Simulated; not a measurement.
# Two runs on Ge

System: Ge (2 atoms in the cell).
Method of run A: Kohn-Sham DFT of a periodic cell, PBEsol with D3(BJ), built-in PAW, no spin polarisation.

The structure derives from a Materials Project entry. Text and figures count atoms from 1; the logs count them from 0 in places.

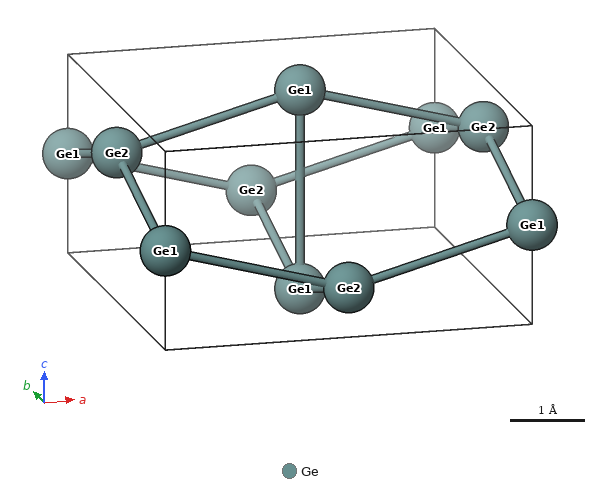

**Figure 1.** The starting structure (ball-and-stick view of the cell 2 times as large as that of the calculation, set on its symmetry axes, seen slightly off an axis; atoms are numbered from 1 in the order of the input). Near neighbours in the crystal (not all of them lie inside the picture): Ge has 6 Ge at 2.67 to 2.79 Å.

Input, run A:
```yaml
crystal:
  lattice:
    - [-2.574489719, 2.574489719, 1.3974126432]
    - [2.574489719, -2.574489719, 1.3974126432]
    - [2.574489719, 2.574489719, -1.3974126432]
  atoms:
    - { symbol: Ge, position: [0.5, 0.5, 0.0] }
    - { symbol: Ge, position: [0.25, 0.75, 0.5] }
hamiltonian:
  xc: pbesol
  pseudopotentials: { kind: paw }
  dispersion: d3bj
kpoints:
  mp_grid: { grid: [11, 11, 11] }
scf:
  occupations: { method: fermi_dirac, width: 0.05 }
output:
  forces: true
  stress: true
relax:
  f_tol: 0.01
  max_steps: 40
  cell: { stress_tol: 0.05 }
```

Command:
```bash
dft run input.yaml --threads 2 --pin off --max-ram 5632MiB --backend cpu --events-out ev --progress --plain --runs-dir out
```

Hardware: 2 threads of Intel Xeon @ 2.50GHz (Skylake/Cascade Lake), 189 GiB of memory available, shared host.

Output, shortened to warnings, some set-up lines, iterations and results (run A):
```
Basis set: ecut = 420 eV, 733 PW (Γ), exchange–correlation on 54×54×54 points (8 copies of the dense FFT grid, shifted against one another)
Symmetry: 16 space group operations
k-points: 126 of 1331
Initial density: superposition of atomic densities (neutral atoms: chi_scale 0, normalization atom), corrected by the library's trained network
[...]
SCF iter   1: F=—  HF=-8507.334169 eV  |F-HF|=—  |Δ(HF+E_count)|=         —  Δρ=2.38e-3  dr2=1.31e-3  ethr=1.77e-3  ⟨swp⟩=5.4  Hψ=9437  notcnv=0
SCF iter   2: F=—  HF=-8507.333040 eV  |F-HF|=—  |Δ(HF+E_count)|=   1.13e-3  Δρ=1.18e-3  dr2=3.74e-4  ethr=4.68e-6  ⟨swp⟩=2.0  Hψ=5020  notcnv=0
SCF iter   3: F=—  HF=-8507.333044 eV  |F-HF|=—  |Δ(HF+E_count)|=   3.46e-6  Δρ=6.39e-4  dr2=1.25e-4  ethr=1.33e-6  ⟨swp⟩=1.0  Hψ=2264  notcnv=0
SCF iter   4: F=—  HF=-8507.333037 eV  |F-HF|=—  |Δ(HF+E_count)|=   7.03e-6  Δρ=8.19e-5  dr2=2.08e-6  ethr=4.45e-7  ⟨swp⟩=2.1  Hψ=2627  notcnv=0
SCF iter   5: F=—  HF=-8507.333035 eV  |F-HF|=—  |Δ(HF+E_count)|=   1.61e-6  Δρ=1.05e-5  dr2=3.82e-8  ethr=7.42e-9  ⟨swp⟩=2.2  Hψ=2990  notcnv=0
[... 30 lines ...]
SCF iter   4: F=—  HF=-8507.352681 eV  |F-HF|=—  |Δ(HF+E_count)|=   1.51e-8  Δρ=1.64e-6  dr2=9.02e-10  ethr=8.88e-11  ⟨swp⟩=2.0  Hψ=4039  notcnv=0
SCF iter   5: F=—  HF=-8507.352681 eV  |F-HF|=—  |Δ(HF+E_count)|=  6.08e-10  Δρ=2.75e-7  dr2=2.79e-11  ethr=3.22e-12  ⟨swp⟩=2.0  Hψ=4039  notcnv=0
SCF iter   6: F=-8507.352681 eV  HF=-8507.352681 eV  |F-HF|=0.00e0  |Δ(HF+E_count)|=  9.09e-12  Δρ=5.68e-8  dr2=1.24e-12  ethr=1.00e-12  ⟨swp⟩=5.0  Hψ=8583  notcnv=0
SCF 6 converged in 6 iterations: F = -8507.352681 eV  dr2 = 1.24e-12
relax step   6: F+E_penalty+E_count = -8507.35268058 eV  Δ(F+E_penalty+E_count) = +3.281e-4 eV  max|allowed force component| = 2.082e-17 eV/Å  Δτ_max = 0.0000 Å  P = +0.013 …
basis re-selected at this cell: Δ(F+E_penalty+E_count) = +3.281e-4 eV, ΔP = +0.005 GPa vs the last step (what re-selecting the basis moved, of the pressure what is left beyond the Pulay correction that the steps carried, after the strain that the cell walked since its last selection, with what the …
SCF converged after 6 iterations
Free energy (F): -8507.352681 eV
Harris-Foulkes:  -8507.352681 eV  (|F-HF|=0.00e0)
Internal energy: -8507.344685 eV  (E = F + TS)
E sigma→0 (E₀):  -8507.348683 eV
Entropy (-TS):   -0.007995 eV (-3.998 meV/atom)
Fermi energy:    11.822367 eV
--- Per-component energies (eV) ---
  E_band       = -206.653719
  E_kinetic    = 223.694416
  E_local      = -4217.319132  (includes V_loc(G=0)·N_el)
  E_nonlocal   = 836.874233
  E_hartree    = 1850.284229
  E_xc         = -151.211120
  E_vxc        = -131.011677  (∫ρ·V_xc dr)
  E_paw        = -3954.420155  (= ΣΔE_a)
  E_vpaw       = -619.460770  (= ΣTr[D̂ρ^β])
  E_aug_tail   = 0.000724  (compensation charges beyond the density's cutoff)
  E_ewald      = -3096.385533
  E_disp       = -0.698220  (pairwise vdW)
  E_core_change = 1.835872  (= ΣΔE_core)
  E_smearing   = -0.007995  (= −TS)
  E_closure    = -0.000000  (closes the sum)
  Σ components = -8507.352681   (vs F -8507.352681, Δ=0.00e0)
--- Forces (eV/Å), atoms counted from 1 ---
  atom   1  Ge     0.00000000     0.00000000     0.00000000
  atom   2  Ge    -0.00000000     0.00000000     0.00000000
  max |Σ_I F_I| component: 4.16e-17 eV/Å
--- Stress (GPa, compression-positive) ---
        0.010928       0.000000       0.000000
        0.000000       0.010928      -0.000000
        0.000000       0.000000       0.018295
  P = ⅓ Tr σ = 0.0134 GPa (0.134 kbar)
--- Relaxed structure (5 steps of the walk, 5 accepted, 1 SCFs on fresh bases) ---
  F+E_penalty+E_count = -8507.35268058 eV   max|allowed force component| = 2.082e-17 eV/Å   (the final SCF, on the basis selected at the relaxed cell)
  cell:  # Å, volume = 35.3660 Å³
    - [-2.536376367670753, 2.536376367670753, 1.3743544796676312]
    - [2.536376367670753, -2.536376367670753, 1.3743544796676312]
    - [2.536376367670753, 2.536376367670753, -1.3743544796676312]
  atoms:
    - { symbol: Ge, position: [0.5, 0.5, -4.645166630804084e-35] }
    - { symbol: Ge, position: [0.25, 0.7500000000000001, 0.5000000000000001] }
```

The input of run B differs as follows (lines with − go, lines with + come):
```diff
-  dispersion: d3bj
+  dispersion: d4
```

Predict how the results change.

The total energies belong to different models, so their difference says nothing on which is more stable or more accurate. The volume per atom goes from 17.68 to 17.94 Å³. The SCF takes 24 iterations over all geometry steps against 28.

Output, shortened to warnings, some set-up lines, iterations and results (run B):
```
Basis set: ecut = 420 eV, 733 PW (Γ), exchange–correlation on 54×54×54 points (8 copies of the dense FFT grid, shifted against one another)
Symmetry: 16 space group operations
k-points: 126 of 1331
Initial density: superposition of atomic densities (neutral atoms: chi_scale 0, normalization atom), corrected by the library's trained network
[...]
SCF iter   1: F=—  HF=-8507.119002 eV  |F-HF|=—  |Δ(HF+E_count)|=         —  Δρ=2.38e-3  dr2=1.31e-3  ethr=1.77e-3  ⟨swp⟩=5.4  Hψ=9437  notcnv=0
SCF iter   2: F=—  HF=-8507.117874 eV  |F-HF|=—  |Δ(HF+E_count)|=   1.13e-3  Δρ=1.18e-3  dr2=3.74e-4  ethr=4.68e-6  ⟨swp⟩=2.0  Hψ=5020  notcnv=0
SCF iter   3: F=—  HF=-8507.117877 eV  |F-HF|=—  |Δ(HF+E_count)|=   3.46e-6  Δρ=6.39e-4  dr2=1.25e-4  ethr=1.33e-6  ⟨swp⟩=1.0  Hψ=2264  notcnv=0
SCF iter   4: F=—  HF=-8507.117870 eV  |F-HF|=—  |Δ(HF+E_count)|=   7.03e-6  Δρ=8.19e-5  dr2=2.08e-6  ethr=4.45e-7  ⟨swp⟩=2.1  Hψ=2627  notcnv=0
SCF iter   5: F=—  HF=-8507.117868 eV  |F-HF|=—  |Δ(HF+E_count)|=   1.61e-6  Δρ=1.05e-5  dr2=3.82e-8  ethr=7.42e-9  ⟨swp⟩=2.2  Hψ=2990  notcnv=0
[... 24 lines ...]
SCF iter   3: F=—  HF=-8507.127245 eV  |F-HF|=—  |Δ(HF+E_count)|=   1.13e-8  Δρ=8.18e-6  dr2=1.26e-8  ethr=1.01e-10  ⟨swp⟩=3.0  Hψ=4254  notcnv=0
SCF iter   4: F=—  HF=-8507.127245 eV  |F-HF|=—  |Δ(HF+E_count)|=   7.04e-9  Δρ=1.11e-6  dr2=4.47e-10  ethr=4.50e-11  ⟨swp⟩=2.0  Hψ=4041  notcnv=0
SCF iter   5: F=-8507.127245 eV  HF=-8507.127245 eV  |F-HF|=9.09e-12  |Δ(HF+E_count)|=  2.71e-10  Δρ=1.92e-7  dr2=1.45e-11  ethr=1.00e-12  ⟨swp⟩=3.8  Hψ=10634  notcnv=0
SCF 5 converged in 5 iterations: F = -8507.127245 eV  dr2 = 1.45e-11
relax step   5: F+E_penalty+E_count = -8507.12724537 eV  Δ(F+E_penalty+E_count) = +2.241e-4 eV  max|allowed force component| = 3.469e-18 eV/Å  Δτ_max = 0.0000 Å  P = -0.008 …
basis re-selected at this cell: Δ(F+E_penalty+E_count) = +2.241e-4 eV, ΔP = +0.003 GPa vs the last step (what re-selecting the basis moved, of the pressure what is left beyond the Pulay correction that the steps carried, after the strain that the cell walked since its last selection, with what the …
SCF converged after 5 iterations
Free energy (F): -8507.127245 eV
Harris-Foulkes:  -8507.127245 eV  (|F-HF|=9.09e-12)
Internal energy: -8507.119037 eV  (E = F + TS)
E sigma→0 (E₀):  -8507.123141 eV
Entropy (-TS):   -0.008209 eV (-4.104 meV/atom)
Fermi energy:    11.582280 eV
--- Per-component energies (eV) ---
  E_band       = -212.591314
  E_kinetic    = 223.221604
  E_local      = -4240.879445  (includes V_loc(G=0)·N_el)
  E_nonlocal   = 836.642974
  E_hartree    = 1859.147467
  E_xc         = -150.980328
  E_vxc        = -130.704237  (∫ρ·V_xc dr)
  E_paw        = -3954.258581  (= ΣΔE_a)
  E_vpaw       = -619.167968  (= ΣTr[D̂ρ^β])
  E_aug_tail   = 0.000651  (compensation charges beyond the density's cutoff)
  E_ewald      = -3081.384979
  E_disp       = -0.464271  (pairwise vdW)
  E_core_change = 1.835872  (= ΣΔE_core)
  E_smearing   = -0.008209  (= −TS)
  E_closure    = -0.000000  (closes the sum)
  Σ components = -8507.127245   (vs F -8507.127245, Δ=0.00e0)
--- Forces (eV/Å), atoms counted from 1 ---
  atom   1  Ge     0.00000000     0.00000000     0.00000000
  atom   2  Ge     0.00000000     0.00000000     0.00000000
  max |Σ_I F_I| component: 2.78e-17 eV/Å
--- Stress (GPa, compression-positive) ---
       -0.028584       0.000000       0.000000
        0.000000      -0.028584      -0.000000
        0.000000       0.000000       0.032095
  P = ⅓ Tr σ = -0.0084 GPa (-0.084 kbar)
--- Relaxed structure (4 steps of the walk, 4 accepted, 1 SCFs on fresh bases) ---
  F+E_penalty+E_count = -8507.12724537 eV   max|allowed force component| = 3.469e-18 eV/Å   (the final SCF, on the basis selected at the relaxed cell)
  cell:  # Å, volume = 35.8848 Å³
    - [-2.54955765351485, 2.54955765351485, 1.3801327025453882]
    - [2.54955765351485, -2.54955765351485, 1.3801327025453882]
    - [2.54955765351485, 2.54955765351485, -1.3801327025453882]
  atoms:
    - { symbol: Ge, position: [0.5, 0.5, 4.115508002676584e-35] }
    - { symbol: Ge, position: [0.25, 0.75, 0.5] }
```

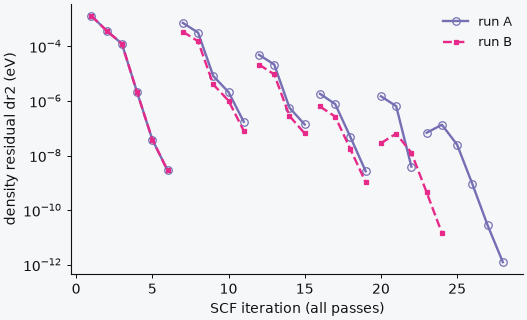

**Figure 2.** Convergence of the two runs: density residual dr2 against the SCF iteration. A break in a curve parts two SCF passes. Run A takes 28 iterations in all, and run B takes 24.

The two runs side by side:

```tsv
quantity	run A	run B
outcome	converged	converged
free energy per atom (eV)	−4253.6763	−4253.5636
energy per atom, smearing taken to zero (eV)	−4253.6743	−4253.5616
pressure (GPa)	0.01	−0.01
volume per atom (Å³)	17.68	17.94
largest force (eV/Å)	0.000	0.000
SCF iterations	28	24
irreducible k-points	126	126
wall time (shared host)	22 s	20 s
```
